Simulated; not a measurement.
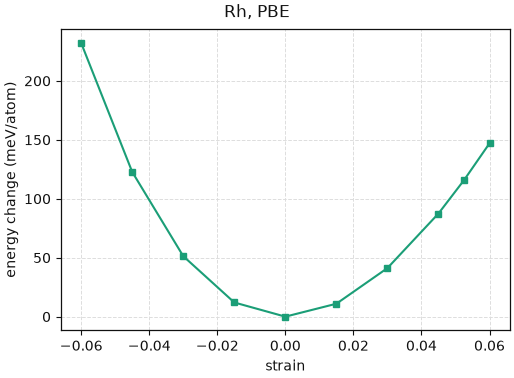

The picture above shows the energy change against strain for Rh, space group P6_3/mmc (No. 194).

The given structure:
```xyz
2
Lattice="2.7248 0.0000 0.0000 -1.3624 2.3597 0.0000 0.0000 0.0000 4.3848" Properties=species:S:1:pos:R:3 pbc="T T T"
Rh    1.3624    0.7866    3.2886
Rh    0.0000    1.5732    1.0962
```

How it was computed, with an electronic-structure code: homogeneous strain of a crystal along one Voigt pattern with engineering shear, fractional coordinates fixed, by plane-wave density functional theory with PAW datasets, free energies less that of the undisturbed cell, pressure positive in compression; scalar-relativistic. Level: PBE, no spin polarisation.

| setting | value |
| --- | --- |
| wave cutoff | 420 eV |
| k mesh | 24×24×14 |
| occupations | Gaussian |
| smearing width | 0.15 eV |
| k shift | (0, 0, 0) (mesh steps) |
| start | relaxed |
| strain pattern | (1, 1, 0, 0, 0, 0) (xx yy zz yz xz xy with engineering shear) |

From this curve and the settings, what does the calculation give for the tensile stress summed over the strain pattern and pressure at the same points?

The tensile stress summed over the strain pattern rises from −105 GPa at strain −0.0600 to 47 GPa at 0.0600, and changes sign near 0.000. The pressure falls from 44.4 GPa at strain −0.0600 to −20.8 GPa at 0.0600, and changes sign near 0.000.

```tsv
strain	tensile stress summed over the strain pattern (GPa)	pressure (GPa)
-0.0600	-105	44.4
-0.0450	-71	30.3
-0.0300	-43	18.4
-0.0150	-19	8.4
0.0000	0	0.1
0.0150	16	-6.7
0.0300	29	-12.4
0.0450	39	-17.0
0.0525	43	-19.0
0.0600	47	-20.8
```

Cost: 10 of the runs behind this (PBE single point; inputs of 2 atoms) took 6.6 to 12 s of wall time each (median 9 s), on one thread of Intel Xeon Gold 6455B (Sapphire Rapids). Launch command: `dft run input.yaml --threads 1 --pin off --max-ram 2560MiB --backend cpu --events-out ev --progress --plain --runs-dir out`. The hosts were shared, so the times are rough. The program was a development build.
